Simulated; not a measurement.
**Run report: Au, single-point calculation**

- system: Au (P6₃/mmc, 2 atoms in the cell)
- method: DFT, PBEsol, paw_fr, spin-orbit coupling

The structure derives from an entry of the Crystallography Open Database.

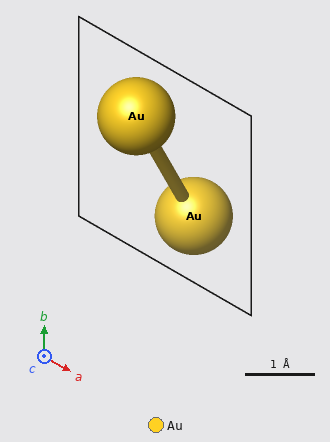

**Figure 1.** The input geometry (ball-and-stick view of the cell of the calculation, along the c axis). An atom can appear more than once, as a periodic image. Near neighbours in the periodic cell (some may lie outside the picture): Au has 12 Au at 2.88 to 2.92 Å.

### Summary

| quantity | value |
| --- | --- |
| outcome | converged |
| space group (tolerance 0.01 Å) | P6₃/mmc (194) |
| electrons treated | 38 |
| free energy | −26087.6860 eV |
| Fermi energy | 20.059 eV |
| gap on the k-point mesh | none (metallic) |
| net moment of the cell | 0.00 μB |
| integrated absolute moment | 0.00 μB |
| pressure | −3.38 GPa |
| largest force (length of the vector) | under 0.001 eV/Å |
| hardware | 4 threads of Intel Xeon (Granite Rapids), 32 GiB of memory available, shared host |
| wall time | 3.7 s (CPU time 13 s) |
| peak memory | 0.61 GiB |

### Remarks

Settings noted for this run: hamiltonian.pseudopotentials set to {"kind": "paw_fr"}; magnetization set to {"noncollinear": true, "spin_orbit": true}; basis.xc_grid set to 3; scf.mixing.algorithm set to anderson; scf.mixing.beta set to 0.5.

### The input
```yaml
crystal:
  lattice:
    - [2.9239890447, 0.0, 0.0]
    - [-1.4619945224, 2.5322487931, 0.0]
    - [0.0, 0.0, 4.6616182451]
  atoms:
    - { symbol: Au, position: [0.3333333333, 0.6666666667, 0.75] }
    - { symbol: Au, position: [0.6666666667, 0.3333333333, 0.25] }
basis:
  ecutwfc: 420
  xc_grid: 3
kpoints:
  mp_grid: { grid: [12, 12, 8] }
hamiltonian:
  xc: pbesol
  pseudopotentials: { kind: paw_fr }
scf:
  occupations: { method: gaussian, width: 0.1 }
  mixing: { algorithm: anderson, beta: 0.5 }
output:
  forces: true
  eigenvalues: true
  stress: true
magnetization:
  noncollinear: true
  spin_orbit: true
```

Run as:
```bash
dft run input.yaml --threads 4 --pin off --max-ram 10240MiB --backend cpu --events-out ev --progress --plain --runs-dir out
```

### Log
```
Engine: dft, x86_64-unknown-linux-gnu
Pseudopotentials: kind: paw_fr
Pseudopotential: Au, paw_fr, valence charge 19, recommended cutoff 420 eV (normal), Au.paw#standard-fr
Functional definition: PBEsol
  exchange = pbesol_x
  correlation = pbesol_c
non-collinear run that drives no moment, with spin-orbit: no starting moment large enough to seed its density (crystal.atoms[].spin), no starting occupations that ask for one, no magnetisation constraint and no magnetic field, so the semilocal B_xc is pinned to zero
Crystal: 2 atoms, lattice volume = 34.516 Å³
Basis set: ecut = 420 eV, 687 PW (Γ), exchange–correlation on 60×60×96 points (27 copies of the dense FFT grid, shifted against one another)
Bands: 46, of which v1, the nominal top of the filled ones, is band 38 counted from 1 (37 counted from 0)
Symmetry: 24 space group operations + 24 with time reversal
Magnetic group: BNS 194.264 (UNI 1494), of the structure as read, at distance tolerance 3.3e-5 Å
k-points: 95 of 1152
Projection manifold: j_resolved (fully-relativistic pseudo-atomic orbitals)
Non-local potential: Au, projectors of the file, l = 0: 3, l = 1: 4, l = 2: 4, l = 3: 2
PAW form: soft (Blöchl's): semilocal exchange-correlation on the pseudo side does not see the compensation charge
PAW frozen core: Au, regenerated for the run's functional, and the local potential with it (the file was generated under x = pbe(κ = 0.804, μ = 0.2195149727645171), c = pbe(β = 0.06672455060314922))
PAW one-centre angular grid: Au, 590 points (default); XC on 64 Gauss nodes
Initial density: superposition of atomic densities (chi_scale 0.1, normalization cell)
Initial wavefunctions: pseudopotential atomic-orbital guess
Functional: x = pbesol(κ = 0.804, μ = 0.12345679012345678), c = pbesol(β = 0.046)
SCF iter   1: F=—  HF=-26088.379972 eV  |F-HF|=—  |Δ(HF+E_count)|=         —  Δρ=7.54e-2  dr2=2.19e0  dr2_m=0.00e0 (ungated)  ethr=3.10e-3  |M|=0.00e0 ∫|m|=0.00e0 μB  |m|>n=0.0e0 m-floor=0.0e0 τ_xc=0.0e0  β_m=0.50  ⟨swp⟩=7.0  Hψ=9693  notcnv=0  defer=38
preconditioner: auto → Kerker (q_TF=auto, 2.772 Å⁻¹)  [metal: Δε(μ)=0.027 eV  Ē_g=10.443 eV  σ=0.100 eV  W_gap=0.15  n_scr=10 (ndim 8)  ℏωp=29.6 eV  f_vac=0.000  D(μ)=0.97/eV (n_scr^D=2)]
spin=Noncollinear: Kerker preconditioning applied to the charge; magnetization (m_x, m_y, m_z) channels mix plain (no charge-response kernel on spin).
SCF iter   2: F=—  HF=-26087.818009 eV  |F-HF|=—  |Δ(HF+E_count)|=   5.62e-1  Δρ=3.46e-2  dr2=4.45e-1  dr2_m=0.00e0 (ungated)  ethr=3.10e-3  |M|=0.00e0 ∫|m|=0.00e0 μB  |m|>n=0.0e0 m-floor=0.0e0 τ_xc=0.0e0  β_m=0.50  ⟨swp⟩=2.4  Hψ=3722  notcnv=0  defer=270  κ⁻¹=1.0e0(r=1)
SCF iter   3: F=—  HF=-26087.681110 eV  |F-HF|=—  |Δ(HF+E_count)|=   1.37e-1  Δρ=1.06e-2  dr2=1.74e-2  dr2_m=0.00e0 (ungated)  ethr=1.17e-3  |M|=0.00e0 ∫|m|=0.00e0 μB  |m|>n=0.0e0 m-floor=0.0e0 τ_xc=0.0e0  β_m=0.50  ⟨swp⟩=2.0  Hψ=3296  notcnv=0  defer=270  κ⁻¹=1.0e-3(r=2)
SCF iter   4: F=—  HF=-26087.686255 eV  |F-HF|=—  |Δ(HF+E_count)|=   5.15e-3  Δρ=1.82e-3  dr2=8.40e-4  dr2_m=0.00e0 (ungated)  ethr=4.57e-5  |M|=0.00e0 ∫|m|=0.00e0 μB  |m|>n=0.0e0 m-floor=0.0e0 τ_xc=0.0e0  β_m=0.50  ⟨swp⟩=2.0  Hψ=3120  notcnv=0  defer=270  κ⁻¹=3.5e-6(r=3)
SCF iter   5: F=—  HF=-26087.686711 eV  |F-HF|=—  |Δ(HF+E_count)|=   4.56e-4  Δρ=2.38e-3  dr2=2.08e-3  dr2_m=0.00e0 (ungated)  ethr=2.21e-6  |M|=0.00e0 ∫|m|=0.00e0 μB  |m|>n=0.0e0 m-floor=0.0e0 τ_xc=0.0e0  β_m=0.50  ⟨swp⟩=2.0  Hψ=3864  notcnv=0  defer=270  κ⁻¹=3.7e-7(r=4)
SCF iter   6: F=—  HF=-26087.685990 eV  |F-HF|=—  |Δ(HF+E_count)|=   7.22e-4  Δρ=2.82e-4  dr2=1.90e-5  dr2_m=0.00e0 (ungated)  ethr=2.21e-6  |M|=0.00e0 ∫|m|=0.00e0 μB  |m|>n=0.0e0 m-floor=0.0e0 τ_xc=0.0e0  β_m=0.50  ⟨swp⟩=2.0  Hψ=3624  notcnv=0  defer=270  κ⁻¹=3.6e-7(r=5)
SCF iter   7: F=—  HF=-26087.685976 eV  |F-HF|=—  |Δ(HF+E_count)|=   1.39e-5  Δρ=5.95e-5  dr2=7.41e-7  dr2_m=0.00e0 (ungated)  ethr=5.00e-8  |M|=0.00e0 ∫|m|=0.00e0 μB  |m|>n=0.0e0 m-floor=0.0e0 τ_xc=0.0e0  β_m=0.50  ⟨swp⟩=2.0  Hψ=3915  notcnv=0  defer=270  κ⁻¹=7.0e-9(r=6)
SCF iter   8: F=—  HF=-26087.685978 eV  |F-HF|=—  |Δ(HF+E_count)|=   2.27e-6  Δρ=4.57e-5  dr2=5.97e-7  dr2_m=0.00e0 (ungated)  ethr=2.63e-10  |M|=0.00e0 ∫|m|=0.00e0 μB  |m|>n=0.0e0 m-floor=0.0e0 τ_xc=0.0e0  β_m=0.50  ⟨swp⟩=9.7  Hψ=9290  notcnv=0  κ⁻¹=4.9e-9(r=7)
SCF iter   9: F=—  HF=-26087.685979 eV  |F-HF|=—  |Δ(HF+E_count)|=   8.72e-7  Δρ=1.41e-5  dr2=5.48e-8  dr2_m=0.00e0 (ungated)  ethr=2.63e-10  |M|=0.00e0 ∫|m|=0.00e0 μB  |m|>n=0.0e0 m-floor=0.0e0 τ_xc=0.0e0  β_m=0.50  ⟨swp⟩=3.0  Hψ=8840  notcnv=0  κ⁻¹=3.1e-10(r=7)
SCF iter  10: F=-26087.685979 eV  HF=-26087.685979 eV  |F-HF|=1.23e-9  |Δ(HF+E_count)|=   1.58e-7  Δρ=2.97e-6  dr2=2.25e-9  dr2_m=0.00e0 (ungated)  ethr=1.44e-10  |M|=0.00e0 ∫|m|=0.00e0 μB  |m|>n=0.0e0 m-floor=0.0e0 τ_xc=0.0e0  ⟨swp⟩=3.0  Hψ=6186  notcnv=0
SCF 1 converged in 10 iterations: F = -26087.685979 eV  dr2 = 2.25e-9
  greatest PAW one-centre occupation: 1.001 electrons in one spin orbital (limit 2), on the Au atom at site 1 (counted from 0), in its partial waves of l = 0
```

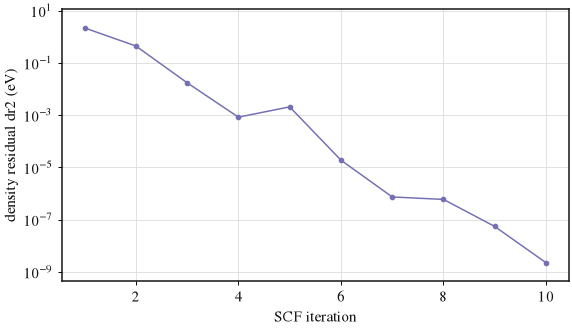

**Figure 2.** Convergence of the self-consistent field: density residual dr2 against the SCF iteration. The residual comes down, with one marked jump up, by a factor of about 2.5, at step 5.

```
SCF converged after 10 iterations
Stability not checked: this state was not tested for a lower state beside it, because the mixer in use, unlike msr1, does not test its closes by its own steps (another_mixer; see scf.mixing.algorithm and scf.lower_state_search)
Magnetization: |M| = 0.0000 μB,  M = (+0.0000, +0.0000, +0.0000) μB
Absolute magnetization: 0.0000 μB (∫|m|)
  site 0: m = (+0.0000, +0.0000, +0.0000) μB, |m| = 0.0000 μB  (R = 1.19 Å)
  site 1: m = (+0.0000, +0.0000, +0.0000) μB, |m| = 0.0000 μB  (R = 1.19 Å)
Free energy (F): -26087.685979 eV
Harris-Foulkes:  -26087.685979 eV  (|F-HF|=1.23e-9)
Internal energy: -26087.680926 eV  (E = F + TS)
E sigma→0 (E₀):  -26087.683453 eV
Entropy (-TS):   -0.005053 eV (-2.527 meV/atom)
Fermi energy:    20.058752 eV
--- Per-component energies (eV) ---
  E_band       = -445.075733
  E_kinetic    = 1208.356003
  E_local      = -3436.100465  (includes V_loc(G=0)·N_el)
  E_nonlocal   = 128.447658
  E_hartree    = 1459.466219
  E_xc         = -453.548449
  E_vxc        = -549.715493  (∫ρ·V_xc dr)
  E_paw        = -19185.779587  (= ΣΔE_a)
  E_vpaw       = -715.002150  (= ΣTr[D̂ρ^β])
  E_aug_tail   = 0.002590  (compensation charges beyond the density's cutoff)
  E_ewald      = -5809.154834
  E_core_change = 0.629938  (= ΣΔE_core)
  E_smearing   = -0.005053  (= −TS)
  E_closure    = 0.000000  (closes the sum)
  Σ components = -26087.685979   (vs F -26087.685979, Δ=0.00e0)
--- Forces (eV/Å), atoms counted from 1 ---
  atom   1  Au     0.00000000    -0.00000000     0.00000000
  atom   2  Au    -0.00000000     0.00000000     0.00000000
  max |Σ_I F_I| component: 2.31e-18 eV/Å
--- Stress (GPa, compression-positive) ---
       -4.262175      -0.000000       0.000000
       -0.000000      -4.262175       0.000000
        0.000000       0.000000      -1.604641
  P = ⅓ Tr σ = -3.3763 GPa (-33.763 kbar)
--- Band table (eV; the first three rows and the last of 95) ---
  k-point 0: bands = ["-85.1648", "-85.1648", "-85.1522", "-85.1522", "-48.9271", "-48.9271", "-48.8813", "-48.8813", "-32.4236", "-32.4236", "-32.2500", "-32.2500", "-32.2053", "-32.2053", "-32.2012", "-32.2012", "10.3243", "10.3243", "12.8555", "12.8555", "14.8698", "14.8698", "15.0025", "15.0025", "15.0838", "15.0838", "16.1912", "16.1912", "16.5901", "16.5901", "16.5911", "16.5911", "16.9020", "16.9020", "17.5757", "17.5757", "18.4315", "18.4315", "19.1858", "19.1858", "23.4556", "23.4556", "34.3125", "34.3125", "36.5091", "36.5091"]
  k-point 1: bands = ["-85.1643", "-85.1643", "-85.1527", "-85.1527", "-48.9254", "-48.9254", "-48.8830", "-48.8830", "-32.4154", "-32.4154", "-32.2481", "-32.2481", "-32.2137", "-32.2137", "-32.2030", "-32.2030", "10.4652", "10.4652", "12.8629", "12.8629", "14.8450", "14.8450", "14.9756", "14.9756", "15.0667", "15.0667", "16.1280", "16.1280", "16.4812", "16.4812", "16.7141", "16.7141", "16.9856", "16.9856", "17.5321", "17.5321", "18.4020", "18.4020", "18.4845", "18.4845", "24.4943", "24.4943", "34.0992", "34.0992", "36.3153", "36.3153"]
  k-point 2: bands = ["-85.1630", "-85.1630", "-85.1541", "-85.1541", "-48.9204", "-48.9204", "-48.8880", "-48.8880", "-32.3921", "-32.3921", "-32.2428", "-32.2428", "-32.2377", "-32.2377", "-32.2083", "-32.2083", "10.8733", "10.8733", "12.8470", "12.8470", "14.8051", "14.8051", "14.9180", "14.9180", "15.0075", "15.0075", "16.0308", "16.0308", "16.1830", "16.1830", "16.8730", "16.8730", "16.9814", "16.9814", "17.2126", "17.2126", "17.8925", "17.8925", "18.3026", "18.3026", "26.6209", "26.6209", "33.7620", "33.7620", "35.6081", "35.6081"]
  k-point 94: bands = ["-85.1512", "-85.1512", "-85.1512", "-85.1512", "-48.9320", "-48.9320", "-48.9318", "-48.9318", "-32.4259", "-32.4259", "-32.3633", "-32.3633", "-32.3431", "-32.3431", "-32.2808", "-32.2808", "13.8312", "13.8312", "14.0853", "14.0853", "14.4591", "14.4591", "14.6992", "14.6992", "15.3540", "15.3540", "15.9180", "15.9180", "16.1430", "16.1430", "17.0738", "17.0738", "17.9413", "17.9413", "18.1624", "18.1624", "24.1213", "24.1213", "24.1990", "24.1990", "24.3636", "24.3636", "24.4431", "24.4431", "26.2038", "26.2038"]
```
